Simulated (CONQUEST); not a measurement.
# BeSe: 7 runs along one coordinate

System: BeSe (4 atoms in the cell).
Method: Kohn-Sham DFT of a periodic cell, PBEsol, PseudoDojo NC PBEsol, no spin polarisation (CONQUEST 1.3).

The 7 runs differ only in the geometry, by an even scaling of the cell at fixed fractional positions. The structure derives from an entry of the Crystallography Open Database.

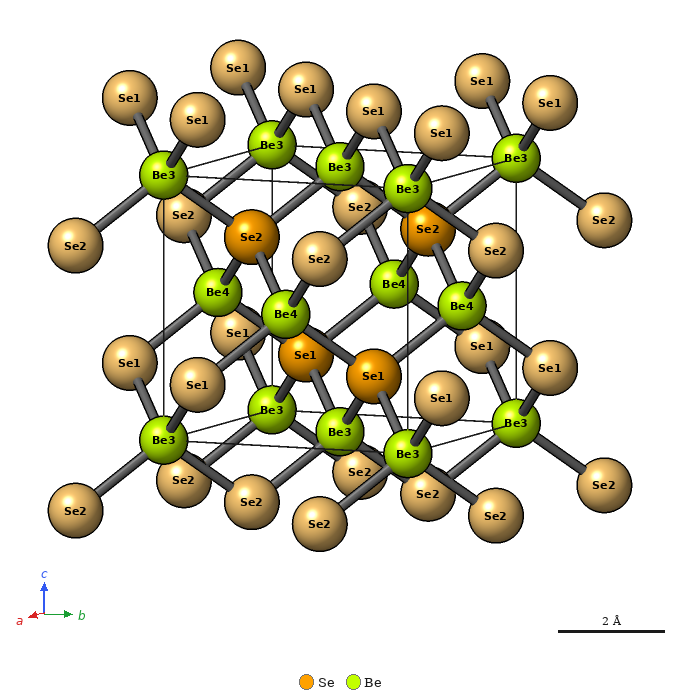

Figure 1. The structure of run 4 (ball-and-stick view of the cell 2 times as large as that of the calculation, set on its symmetry axes, seen slightly off an axis; neighbours outside the cell are drawn fainter; atoms are numbered from 1 in the order of the input). An atom can appear more than once, as a periodic image.

### Input of run 4
```
IO.Title BeSe
IO.Coordinates coords.dat
IO.FractionalAtomicCoords T
IO.Iprint 2
IO.Iprint_init 1
General.NumberOfSpecies 2
General.PseudopotentialType hamann
AtomMove.TypeOfRun static
AtomMove.FullStress T
Grid.PointsAlongX 36
Grid.PointsAlongY 36
Grid.PointsAlongZ 48
DM.SolutionMethod diagon
Diag.MPMesh T
Diag.GammaCentred T
Diag.MPMeshX 8
Diag.MPMeshY 8
Diag.MPMeshZ 5
Diag.kT 0.00183747
minE.SCTolerance 1e-6
SC.MaxIters 100
IO.AtomChargeOutput T
%block ChemicalSpeciesLabel
1 78.960 Se
2 9.010 Be
%endblock
```

Command:
```bash
OMP_NUM_THREADS=1 Conquest
```

Lattice vectors (Å) and fractional positions of run 4:
```
   3.585031    0.000000    0.000000
   0.000000    3.585031    0.000000
   0.000000    0.000000    5.070000
Se  0.000000  0.500000  0.250000
Se  0.500000  0.000000  0.750000
Be  0.000000  0.000000  0.000000
Be  0.500000  0.500000  0.500000
```

Run 6 has the same physical settings and fractional positions; its lattice vectors (Å) are:
```
   3.632208    0.000000    0.000000
   0.000000    3.632208    0.000000
   0.000000    0.000000    5.136718
```

### Results, with one run withheld

| run | volume per atom (Å³) | free energy per atom, from the lowest run given (meV) | pressure (GPa) | gap on the mesh (eV) |
| --- | --- | --- | --- | --- |
| 1 | 15.313 | 58.07 | 11.10 | 2.37 |
| 2 | 15.639 | 37.92 | 8.72 | 2.43 |
| 3 | 15.965 | 22.66 | 6.19 | 2.48 |
| 4 | 16.290 | 12.04 | 4.37 | 2.53 |
| 5 | 16.616 | 4.78 | 2.65 | 2.58 |
| 6 | 16.942 | ? | ? | ? |
| 7 | 17.268 | 0.00 | −0.28 | 2.67 |

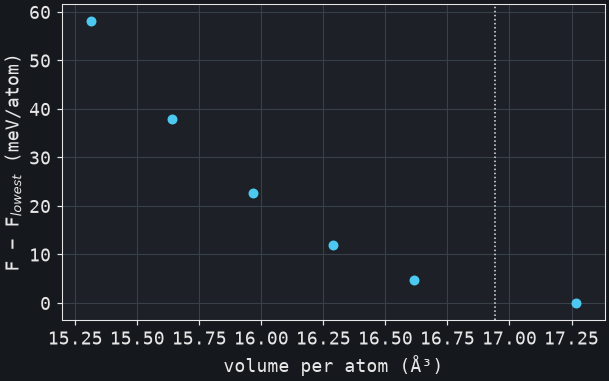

Figure 2. Free energy per atom of the runs given; the dotted line marks run 6.

What should run 6 give?

A cubic polynomial in V^(−2/3) (the Birch–Murnaghan form), fitted to the 6 runs given, misses them by at most 0.11 meV per atom. With x = V^(−2/3) − 0.15644 Å⁻², it reads F = 15.728 + 4944.1 x + 4.0918e+05 x² + 3.2734e+06 x³ (meV per atom). At run 6 it gives 1.01 meV per atom, and the run itself gives 0.93. The slope of the fit gives a pressure −dF/dV of 1.16 GPa there, and the run prints 1.13 GPa. The fit has its minimum at 17.233 Å³ per atom, where V d²F/dV² gives 64 GPa: the bulk modulus at this level, since symmetry fixes the shape and the positions. The gap on the mesh goes, without turning, from 2.37 eV in run 1 to 2.67 eV in run 7; run 6 has 2.62 eV. These are gaps of this functional on this mesh, which can miss the band edges; they aren't the measured gap.

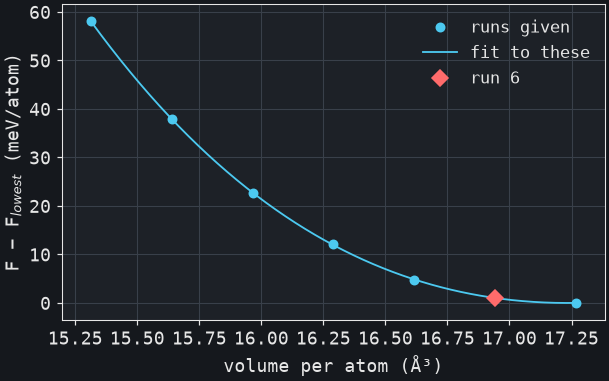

Figure 3. The fit and the withheld run.

### Some lines of the output (run 6)
```
[...]
      Using Fermi-Dirac smearing
          DFT Total Energy                 :      -270.052508996837787 Ha
          DFT Total Energy                 :      -270.053051462840472 Ha
          DFT Total Energy                 :      -270.053139414031818 Ha
          DFT Total Energy                 :      -270.053140409277376 Ha
          DFT Total Energy                 :      -270.053140506311991 Ha
          DFT Total Energy                 :      -270.053140507550324 Ha
      |* DFT total energy        =      -270.053140507550324 Ha
    force: Average pressure:      1.12599737 GPa
```

Notes: With a small basis of atomic orbitals these values can differ much from converged plane-wave results.

Run times: 7 timed runs behind this (PBEsol equation of state) took 30 to 35 s of wall time each (median 31 s), on one thread of Intel Xeon 6975P-C (Granite Rapids). The hosts were shared with other jobs, which can slow a run.
